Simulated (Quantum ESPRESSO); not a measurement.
## Electronic-structure run, with input and output: Se (part 1 of 2)

System: Se (P3₁21, 3 atoms in the cell).
Method: Kohn-Sham DFT of a periodic cell, r2SCAN, SG15 PBE 1.2, no spin polarisation (Quantum ESPRESSO 7.5).

The structure derives from an entry of the Crystallography Open Database.

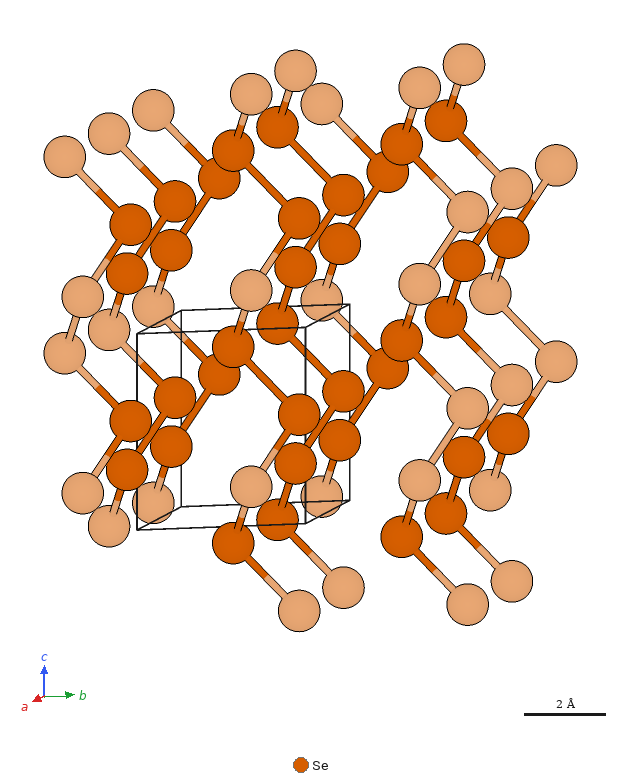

**Figure 1.** The structure (ball-and-stick view of the cell of the calculation, repeated 2 × 2 × 2, seen slightly off an axis; neighbours outside the cell are drawn fainter). Near neighbours in the crystal (not all of them lie inside the picture): Se has 2 Se at 2.37 Å.

### Summary

| quantity | value |
| --- | --- |
| outcome | converged |
| space group (tolerance 0.01 Å) | P3₁21 (152) |
| electrons treated | 18 |
| free energy | −771.9662 eV |
| Fermi energy of the self-consistent step | 5.313 eV |
| gap on the k-point mesh | 1.44 eV |
| gap on the band path | 1.21 eV |
| pressure | 1.93 GPa |
| largest force (length of the vector) | 0.229 eV/Å |
| hardware | 2 threads of Arm Neoverse V1, 24 GiB of memory available, shared host |
| wall time | 3.3 min (CPU time 6.6 min) |
| peak memory | 0.26 GiB |

### Remarks

Further notes kept with the run: potentials made for another functional. Points of doubt noted for this run: potentials made for another functional.

### Input
```
&CONTROL
  calculation = 'scf'
  prefix = 'pwscf'
  outdir = './tmp'
  pseudo_dir = './pseudo'
  tprnfor = .true.
  tstress = .true.
  disk_io = 'low'
/
&SYSTEM
  ibrav = 0
  celldm(1) = 8
  nat = 3
  ntyp = 1
  ecutwfc = 70
  nbnd = 15
  input_dft = 'r2scan'
  occupations = 'smearing'
  smearing = 'fd'
  degauss = 0.00367493
  nosym = .true.
/
&ELECTRONS
  conv_thr = 1d-08
  electron_maxstep = 120
  mixing_beta = 0.5
/
ATOMIC_SPECIES
Se    78.9710 Se_ONCV_PBE-1.2.upf
CELL_PARAMETERS alat
  1.0313652756676   0.0000000000000   0.0000000000000
 -0.5156826378338   0.8931885293085   0.0000000000000
  0.0000000000000   0.0000000000000   1.1701184163683
ATOMIC_POSITIONS crystal
Se     0.7746000000    0.7746000000    0.0000000000
Se     0.0000000000    0.2254000000    0.6666666667
Se     0.2254000000    0.0000000000    0.3333333333
K_POINTS automatic
5 5 4 0 0 0
```

### File bands.in
```
&CONTROL
  calculation = 'bands'
  prefix = 'pwscf'
  outdir = './tmp'
  pseudo_dir = './pseudo'
  disk_io = 'low'
  verbosity = 'high'
/
&SYSTEM
  ibrav = 0
  celldm(1) = 8
  nat = 3
  ntyp = 1
  ecutwfc = 70
  nbnd = 15
  input_dft = 'r2scan'
  occupations = 'smearing'
  smearing = 'fd'
  degauss = 0.00367493
  nosym = .true.
/
&ELECTRONS
  conv_thr = 1d-08
  electron_maxstep = 120
  mixing_beta = 0.5
  diago_full_acc = .true.
  startingwfc = 'random'
/
ATOMIC_SPECIES
Se    78.9710 Se_ONCV_PBE-1.2.upf
CELL_PARAMETERS alat
  1.0313652756676   0.0000000000000   0.0000000000000
 -0.5156826378338   0.8931885293085   0.0000000000000
  0.0000000000000   0.0000000000000   1.1701184163683
ATOMIC_POSITIONS crystal
Se     0.7746000000    0.7746000000    0.0000000000
Se     0.0000000000    0.2254000000    0.6666666667
Se     0.2254000000    0.0000000000    0.3333333333
K_POINTS crystal
60
 0.0000000000  0.0000000000  0.0000000000 1
 0.0714285714  0.0000000000  0.0000000000 1
 0.1428571429  0.0000000000  0.0000000000 1
 0.2142857143  0.0000000000  0.0000000000 1
 0.2857142857  0.0000000000  0.0000000000 1
 0.3571428571  0.0000000000  0.0000000000 1
 0.4285714286  0.0000000000  0.0000000000 1
 0.5000000000  0.0000000000  0.0000000000 1
 0.4583333333  0.0833333333  0.0000000000 1
 0.4166666667  0.1666666667  0.0000000000 1
 0.3750000000  0.2500000000  0.0000000000 1
 0.3333333333  0.3333333333  0.0000000000 1
 0.2916666667  0.2916666667  0.0000000000 1
 0.2500000000  0.2500000000  0.0000000000 1
 0.2083333333  0.2083333333  0.0000000000 1
 0.1666666667  0.1666666667  0.0000000000 1
 0.1250000000  0.1250000000  0.0000000000 1
 0.0833333333  0.0833333333  0.0000000000 1
 0.0416666667  0.0416666667  0.0000000000 1
 0.0000000000  0.0000000000  0.0000000000 1
 0.0000000000  0.0000000000  0.1000000000 1
 0.0000000000  0.0000000000  0.2000000000 1
 0.0000000000  0.0000000000  0.3000000000 1
 0.0000000000  0.0000000000  0.4000000000 1
 0.0000000000  0.0000000000  0.5000000000 1
 0.0714285714  0.0000000000  0.5000000000 1
 0.1428571429  0.0000000000  0.5000000000 1
 0.2142857143  0.0000000000  0.5000000000 1
 0.2857142857  0.0000000000  0.5000000000 1
 0.3571428571  0.0000000000  0.5000000000 1
 0.4285714286  0.0000000000  0.5000000000 1
 0.5000000000  0.0000000000  0.5000000000 1
 0.4583333333  0.0833333333  0.5000000000 1
 0.4166666667  0.1666666667  0.5000000000 1
 0.3750000000  0.2500000000  0.5000000000 1
 0.3333333333  0.3333333333  0.5000000000 1
 0.3000000000  0.3000000000  0.5000000000 1
 0.2666666667  0.2666666667  0.5000000000 1
 0.2333333333  0.2333333333  0.5000000000 1
 0.2000000000  0.2000000000  0.5000000000 1
 0.1666666667  0.1666666667  0.5000000000 1
 0.1333333333  0.1333333333  0.5000000000 1
 0.1000000000  0.1000000000  0.5000000000 1
 0.0666666667  0.0666666667  0.5000000000 1
 0.0333333333  0.0333333333  0.5000000000 1
 0.0000000000  0.0000000000  0.5000000000 1
 0.5000000000  0.0000000000  0.5000000000 1
 0.5000000000  0.0000000000  0.4166666667 1
 0.5000000000  0.0000000000  0.3333333333 1
 0.5000000000  0.0000000000  0.2500000000 1
 0.5000000000  0.0000000000  0.1666666667 1
 0.5000000000  0.0000000000  0.0833333333 1
 0.5000000000  0.0000000000  0.0000000000 1
 0.3333333333  0.3333333333  0.0000000000 1
 0.3333333333  0.3333333333  0.0833333333 1
 0.3333333333  0.3333333333  0.1666666667 1
 0.3333333333  0.3333333333  0.2500000000 1
 0.3333333333  0.3333333333  0.3333333333 1
 0.3333333333  0.3333333333  0.4166666667 1
 0.3333333333  0.3333333333  0.5000000000 1
```

Launched with:
```bash
OMP_NUM_THREADS=1 mpirun -n 2 pw.x -nk 2 -in pw.in > pw.out
OMP_NUM_THREADS=1 mpirun -n 2 pw.x -nk 2 -in bands.in > bands.out
```

### Output
```
This program is part of the open-source Quantum ESPRESSO suite
     for quantum simulation of materials; please cite
         "P. Giannozzi et al., J. Phys.:Condens. Matter 21 395502 (2009);
         "P. Giannozzi et al., J. Phys.:Condens. Matter 29 465901 (2017);
         "P. Giannozzi et al., J. Chem. Phys. 152 154105 (2020);
          URL
     in publications or presentations arising from this work. More details at

     IMPORTANT: XC functional enforced from input :
     Exchange-correlation= R2SCAN
                           (   0   0   0   0   0 497 498)
     Any further DFT definition will be discarded
     Please, verify this is what you really want

     K-points division:     npool     =       2
     Subspace diagonalization in iterative solution of the eigenvalue problem:
     a serial algorithm will be used

     G-vector sticks info
     --------------------
     sticks:   dense  smooth     PW     G-vecs:    dense   smooth      PW
     Sum        1303    1303    379                43651    43651    6921

     Using Slab Decomposition

     bravais-lattice index     =            0
     lattice parameter (alat)  =       8.0000  a.u.
     unit-cell volume          =     551.8937 (a.u.)^3
     number of atoms/cell      =            3
     number of atomic types    =            1
     number of electrons       =        18.00
     number of Kohn-Sham states=           15
     kinetic-energy cutoff     =      70.0000  Ry
     charge density cutoff     =     280.0000  Ry
     scf convergence threshold =      1.0E-08
     mixing beta               =       0.5000
     number of iterations used =            8  plain     mixing
     Exchange-correlation= R2SCAN
                           (   0   0   0   0   0 497 498)

     celldm(1)=   8.000000  celldm(2)=   0.000000  celldm(3)=   0.000000
     celldm(4)=   0.000000  celldm(5)=   0.000000  celldm(6)=   0.000000

     crystal axes: (cart. coord. in units of alat)
               a(1) = (   1.031365   0.000000   0.000000 )
               a(2) = (  -0.515683   0.893189   0.000000 )
               a(3) = (   0.000000   0.000000   1.170118 )

     reciprocal axes: (cart. coord. in units 2 pi/alat)
               b(1) = (  0.969589  0.559792 -0.000000 )
               b(2) = (  0.000000  1.119584  0.000000 )
               b(3) = (  0.000000 -0.000000  0.854614 )

     PseudoPot. # 1 for Se read from file:
     Se_ONCV_PBE-1.2.upf
     Pseudo is Norm-conserving, Zval =  6.0
     Generated using ONCVPSP code by D. R. Hamann
     Using radial grid of  602 points,  6 beta functions with:
                l(1) =   0
                l(2) =   0
                l(3) =   1
                l(4) =   1
                l(5) =   2
                l(6) =   2

     atomic species   valence    mass     pseudopotential
     Se                6.00    78.97100     Se( 1.00)

     No symmetry found

   Cartesian axes

     site n.     atom                  positions (alat units)
         1        Se     tau(   1) = (   0.3994478   0.6918638   0.0000000  )
         2        Se     tau(   2) = (  -0.1162349   0.2013247   0.7800789  )
         3        Se     tau(   3) = (   0.2324697   0.0000000   0.3900395  )

     number of k points=    51  Fermi-Dirac smearing, width (Ry)=  0.0037
                       cart. coord. in units 2pi/alat
        k(    1) = (   0.0000000   0.0000000   0.0000000), wk =   0.0200000
        k(    2) = (   0.0000000   0.0000000   0.2136536), wk =   0.0400000
        k(    3) = (   0.0000000   0.0000000  -0.4273072), wk =   0.0200000
        k(    4) = (   0.0000000   0.2239169   0.0000000), wk =   0.0400000
        k(    5) = (   0.0000000   0.2239169   0.2136536), wk =   0.0400000
        k(    6) = (   0.0000000   0.2239169  -0.4273072), wk =   0.0400000
        k(    7) = (   0.0000000   0.2239169  -0.2136536), wk =   0.0400000
        k(    8) = (   0.0000000   0.4478338   0.0000000), wk =   0.0400000
        k(    9) = (   0.0000000   0.4478338   0.2136536), wk =   0.0400000
        k(   10) = (   0.0000000   0.4478338  -0.4273072), wk =   0.0400000
        k(   11) = (   0.0000000   0.4478338  -0.2136536), wk =   0.0400000
        k(   12) = (   0.1939177   0.1119584   0.0000000), wk =   0.0400000
        k(   13) = (   0.1939177   0.1119584   0.2136536), wk =   0.0400000
        k(   14) = (   0.1939177   0.1119584  -0.4273072), wk =   0.0400000
        k(   15) = (   0.1939177   0.1119584  -0.2136536), wk =   0.0400000
        k(   16) = (   0.1939177   0.3358753   0.0000000), wk =   0.0400000
        k(   17) = (   0.1939177   0.3358753   0.2136536), wk =   0.0400000
        k(   18) = (   0.1939177   0.3358753  -0.4273072), wk =   0.0400000
        k(   19) = (   0.1939177   0.3358753  -0.2136536), wk =   0.0400000
        k(   20) = (   0.1939177   0.5597922   0.0000000), wk =   0.0400000
        k(   21) = (   0.1939177   0.5597922   0.2136536), wk =   0.0400000
        k(   22) = (   0.1939177   0.5597922  -0.4273072), wk =   0.0400000
        k(   23) = (   0.1939177   0.5597922  -0.2136536), wk =   0.0400000
        k(   24) = (   0.1939177  -0.3358753   0.0000000), wk =   0.0400000
        k(   25) = (   0.1939177  -0.3358753   0.2136536), wk =   0.0400000
        k(   26) = (   0.1939177  -0.3358753  -0.4273072), wk =   0.0400000
        k(   27) = (   0.1939177  -0.3358753  -0.2136536), wk =   0.0400000
        k(   28) = (   0.1939177  -0.1119584   0.0000000), wk =   0.0400000
        k(   29) = (   0.1939177  -0.1119584   0.2136536), wk =   0.0400000
        k(   30) = (   0.1939177  -0.1119584  -0.4273072), wk =   0.0400000
        k(   31) = (   0.1939177  -0.1119584  -0.2136536), wk =   0.0400000
        k(   32) = (   0.3878354   0.2239169   0.0000000), wk =   0.0400000
        k(   33) = (   0.3878354   0.2239169   0.2136536), wk =   0.0400000
        k(   34) = (   0.3878354   0.2239169  -0.4273072), wk =   0.0400000
        k(   35) = (   0.3878354   0.2239169  -0.2136536), wk =   0.0400000
        k(   36) = (   0.3878354   0.4478338   0.0000000), wk =   0.0400000
        k(   37) = (   0.3878354   0.4478338   0.2136536), wk =   0.0400000
        k(   38) = (   0.3878354   0.4478338  -0.4273072), wk =   0.0400000
        k(   39) = (   0.3878354   0.4478338  -0.2136536), wk =   0.0400000
        k(   40) = (   0.3878354   0.6717507   0.0000000), wk =   0.0400000
        k(   41) = (   0.3878354   0.6717507   0.2136536), wk =   0.0400000
        k(   42) = (   0.3878354   0.6717507  -0.4273072), wk =   0.0400000
        k(   43) = (   0.3878354   0.6717507  -0.2136536), wk =   0.0400000
        k(   44) = (   0.3878354  -0.2239169   0.0000000), wk =   0.0400000
        k(   45) = (   0.3878354  -0.2239169   0.2136536), wk =   0.0400000
        k(   46) = (   0.3878354  -0.2239169  -0.4273072), wk =   0.0400000
        k(   47) = (   0.3878354  -0.2239169  -0.2136536), wk =   0.0400000
        k(   48) = (   0.3878354   0.0000000   0.0000000), wk =   0.0400000
        k(   49) = (   0.3878354   0.0000000   0.2136536), wk =   0.0400000
        k(   50) = (   0.3878354   0.0000000  -0.4273072), wk =   0.0400000
        k(   51) = (   0.3878354   0.0000000  -0.2136536), wk =   0.0400000

     Dense  grid:    43651 G-vectors     FFT dimensions: (  45,  45,  50)

     WARNING: libxc functional with ID  497 depends
      on external parameters: check the user_guide of
      QE if you need to modify them or to check their
      default values.

     WARNING: libxc functional with ID  498 depends
      on external parameters: check the user_guide of
      QE if you need to modify them or to check their
      default values.

     Initial potential from superposition of free atoms

     starting charge      17.9462, renormalised to      18.0000
     Starting wfcs are random

     Self-consistent Calculation

     iteration #  1     ecut=    70.00 Ry     beta= 0.50
     Davidson diagonalization with overlap
     ethr =  1.00E-02,  avg # of iterations =  8.9

     total energy              =     -56.69008034 Ry
     estimated scf accuracy    <       0.24478715 Ry

     iteration #  2     ecut=    70.00 Ry     beta= 0.50
     Davidson diagonalization with overlap
     ethr =  1.36E-03,  avg # of iterations =  1.0

     total energy              =     -56.73471700 Ry
     estimated scf accuracy    <       0.06136857 Ry

     iteration #  3     ecut=    70.00 Ry     beta= 0.50
     Davidson diagonalization with overlap
     ethr =  3.41E-04,  avg # of iterations =  1.6

     total energy              =     -56.73825626 Ry
     estimated scf accuracy    <       0.00032533 Ry

     iteration #  4     ecut=    70.00 Ry     beta= 0.50
     Davidson diagonalization with overlap
     ethr =  1.81E-06,  avg # of iterations =  8.8

     total energy              =     -56.73846307 Ry
     estimated scf accuracy    <       0.00007870 Ry

     iteration #  5     ecut=    70.00 Ry     beta= 0.50
     Davidson diagonalization with overlap
     ethr =  4.37E-07,  avg # of iterations =  1.9

     total energy              =     -56.73846966 Ry
     estimated scf accuracy    <       0.00001085 Ry

     iteration #  6     ecut=    70.00 Ry     beta= 0.50
     Davidson diagonalization with overlap
     ethr =  6.03E-08,  avg # of iterations =  1.0

     total energy              =     -56.73847064 Ry
     estimated scf accuracy    <       0.00000085 Ry

     iteration #  7     ecut=    70.00 Ry     beta= 0.50
     Davidson diagonalization with overlap
     ethr =  4.70E-09,  avg # of iterations =  2.0

     total energy              =     -56.73847087 Ry
     estimated scf accuracy    <       0.00000011 Ry

     iteration #  8     ecut=    70.00 Ry     beta= 0.50
     Davidson diagonalization with overlap
     ethr =  6.07E-10,  avg # of iterations =  2.0

     End of self-consistent calculation
```
